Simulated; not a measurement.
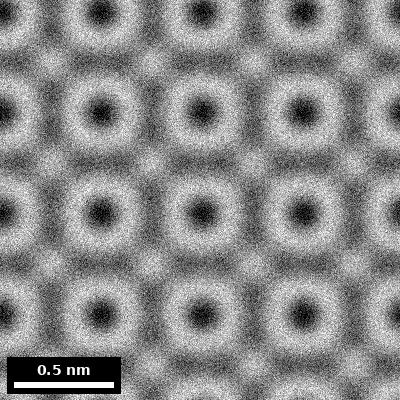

Phase-contrast TEM-like image of W (Pm-3n, No. 223) along [001]. Simulated in the weak-phase-object approximation with neutral-atom potentials: 300 kV, Cs = 1.20 mm, defocus −583 Å (negative is underfocus), defocus spread 30 Å, aperture 0.49 1/Å. Shot noise was added. Structure: the geometry relaxed with DFT PBE, scalar-relativistic, plane waves, PAW.

### What point resolution do these settings give, and which lattice spacings pass?

About 2.0 Å (0.66 |Cs|^(1/4) λ^(3/4) with λ = 0.0197 Å). The spacings that carry visible contrast are {200} at 2.54 Å, {210} at 2.27 Å. Columns 1.27 Å apart are closer than that and merge.

### Do the atom columns appear dark or bright, and why?

Dark. With positive Cs and underfocus sin χ is negative over the pass band, so the strongest columns (W) come out darker than the background.

Run time: the PBE cell relaxation behind this (8 atoms in its input) took 2 min of wall time on one thread (processor not recorded). The program was a development build.
